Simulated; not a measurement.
System: CuSn$_{8}$O$_{16}$ (cell charge +1, with a compensating background) (cell with a defect).

Input file:

```
crystal:
  lattice:
    - [4.827190347, -4.827190347, 0.0]
    - [-4.827190347, -4.827190347, 0.0]
    - [0.0, 4.827190347, -6.4763044993]
  atoms:
    - { symbol: Sn, position: [0.6291269501, 0.1267986325, 0.2525024737] }
    - { symbol: Sn, position: [0.3753741581, 0.8946064526, 0.7608593907] }
    - { symbol: Sn, position: [0.1358497314, 0.626638157, 0.2524784413] }
    - { symbol: Sn, position: [0.8959522203, 0.3677164865, 0.7603682678] }
    - { symbol: Sn, position: [0.2411795923, 0.2383494277, 0.4976421931] }
    - { symbol: Sn, position: [0.0094025703, 1.0003927144, 0.0062612115] }
    - { symbol: Sn, position: [0.7689450009, 0.7602293793, 0.4976382956] }
    - { symbol: Sn, position: [0.5093527751, 0.5067951147, 0.0062421461] }
    - { symbol: O, position: [0.3266210261, 0.1249130371, 0.257747447] }
    - { symbol: O, position: [0.0740696479, 0.8832525017, 0.7557811206] }
    - { symbol: O, position: [0.8291800039, 0.6300125107, 0.2480410232] }
    - { symbol: O, position: [0.5794804636, 0.3600274954, 0.7560239366] }
    - { symbol: O, position: [0.9313445687, 0.1189116808, 0.2480432817] }
    - { symbol: O, position: [0.6936342313, 0.8989378998, 0.7516687555] }
    - { symbol: O, position: [0.4435965227, 0.633776859, 0.2577209366] }
    - { symbol: O, position: [0.1942103588, 0.3734252694, 0.7557861462] }
    - { symbol: O, position: [0.7702075208, 0.4423828477, 0.5026881434] }
    - { symbol: O, position: [0.5042632606, 0.2044929518, 0.0103728834] }
    - { symbol: O, position: [0.250925417, 0.9419422071, 0.5028820797] }
    - { symbol: O, position: [0.008624384, 0.6971520446, 0.0033947579] }
    - { symbol: O, position: [0.7644554589, 0.0618352432, 0.5028667802] }
    - { symbol: O, position: [0.5033764621, 0.8095314852, 0.0012895935] }
    - { symbol: O, position: [0.2401988946, 0.5560964503, 0.5021046499] }
    - { symbol: O, position: [0.0185752767, 0.3068148531, 0.0103386818] }
    - { symbol: Cu, position: [0.5755094127, 0.5660243579, 0.6305801238], spin: 2.0 }
  host:
    lattice:
      - [4.827190347, 0.0, 0.0]
      - [0.0, 4.827190347, 0.0]
      - [0.0, 0.0, 3.2381522497]
    atoms:
      - { symbol: Sn, position: [0.5, 0.5, 0.5] }
      - { symbol: Sn, position: [0.0, 0.0, 0.0] }
      - { symbol: O, position: [0.1934234766, 0.8065765234, 0.5] }
      - { symbol: O, position: [0.8065765234, 0.1934234766, 0.5] }
      - { symbol: O, position: [0.3065765234, 0.3065765234, 0.0] }
      - { symbol: O, position: [0.6934234766, 0.6934234766, 0.0] }
total_charge: 1
basis:
  ecutwfc: 420
  xc_grid: 2
kpoints:
  mp_grid: { grid: [3, 3, 3], shift: [0.0, 0.0, 0.0] }
hamiltonian:
  xc: pbe
scf:
  occupations: { method: gaussian, width: 0.01 }
output:
  forces: true
  stress: false
  eigenvalues: true
  populations: true
  charged_corrections:
    defect_position: [0.775, 0.625, 0.75]
    epsilon: [[14.0248, 0.0, 0.0], [0.0, 14.0248, 0.0], [0.0, 0.0, 10.8937]]
  write_density: true
  write_potential: true
  elf: true
  volumetric_format: npy
magnetization:
  spin_polarized: true
relax:
  adjacent_minimum: "off"
  f_tol: 0.025
  max_steps: 45
```

Run with:

```sh
dft run input.yaml --threads 4 --pin off --max-ram 10240MiB --backend cpu --events-out ev --progress --plain --runs-dir out
```

The fields are those of the relaxed geometry.

The program warned that a starting moment wasn't kept; spin-polarised.

These are results of DFT PBE, scalar-relativistic, plane waves, PAW, not measurements.

What can the converged valence pseudo-density and electron localisation function tell about the bonding?

Sn–O (2.08 Å): the density is about 0.62 e/Å³ at the midpoint; the ELF peaks at about 0.85 in the valence shell of O, 0.6 Å from its nucleus, and is about 0.25 at the midpoint (no shared electron pair shows on this line).

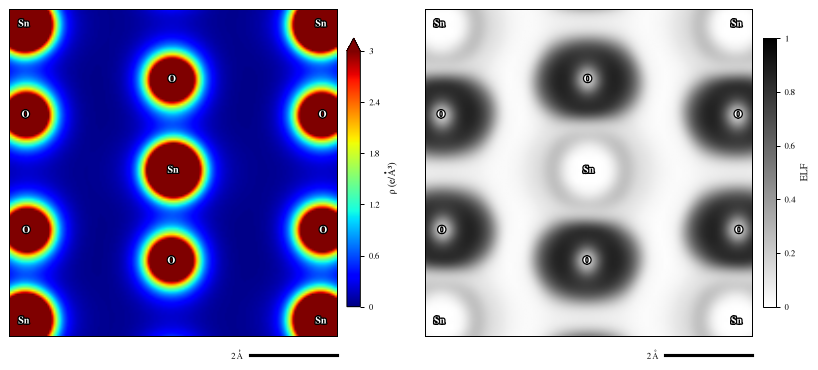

Computed valence pseudo-density and electron localisation function on the (001) plane of the calculation cell, in this order. 

In a PAW calculation such maps are meaningful between the atoms, not at the nuclei.

Timing: the PBE relaxation behind this (25 atoms in its input) took 2.9 min of wall time on 4 threads of Intel Xeon Platinum 8488C (Sapphire Rapids), with a peak memory of 1.8 GiB. The machine was shared, and the program was a development build.
